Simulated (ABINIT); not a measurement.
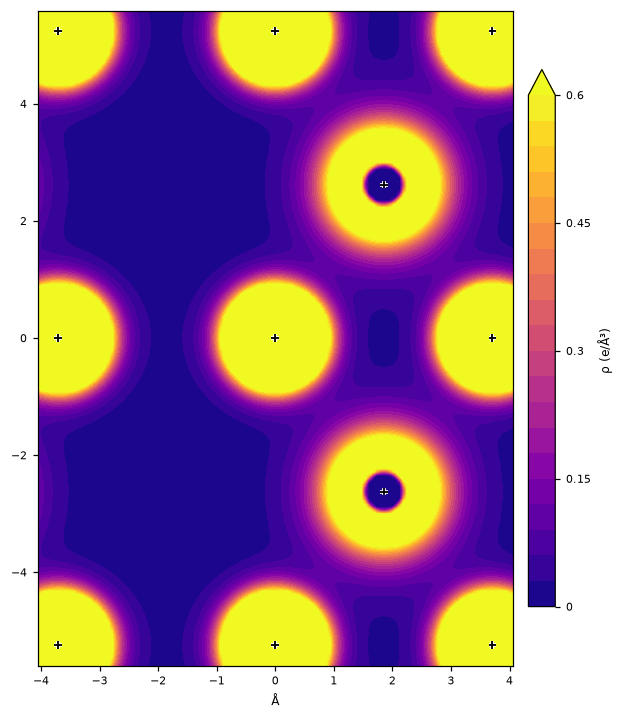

The valence electron density on a plane through atoms (crosses mark nuclei in the plane).

Level of theory: Kohn-Sham DFT of a periodic cell, PBE, JTH PAW PBE v2.0 (ABINIT).

Candidates:
A. Sc₂C, a = 3.33 Å, b = 3.33 Å, c = 5.65 Å, α = 90.00°, β = 90.00°, γ = 120.00°. Space group P1; a cell that goes back to a database of computed crystals (as listed there, or changed since), not necessarily the ambient phase.
B. K₂S, a = 7.41 Å, b = 7.41 Å, c = 7.41 Å, α = 90.00°, β = 90.00°, γ = 90.00°. Space group Fm-3m; a cell that goes back to a database of computed crystals (as listed there, or changed since), not necessarily the ambient phase.
C. HgSe, a = 6.08 Å, b = 6.08 Å, c = 6.08 Å, α = 90.00°, β = 90.00°, γ = 90.00°. Space group F-43m; computed pressure about 5 GPa in this cell.

Which system is this?

Candidate B: K₂S on the (101) plane of the conventional cell, which holds K and S. K–S (3.21 Å): ρ is about 0.11 e/Å³ halfway.

Time and hardware: 3 timed runs behind this (PBE single point; inputs of 2 to 3 atoms) needed 31 s to 3.5 min of wall time each, on one thread of Arm Neoverse V2 or Intel Xeon at 2.7 GHz. Launch command: `abinit run.abi > log 2>&1`. The hosts were shared with other jobs.
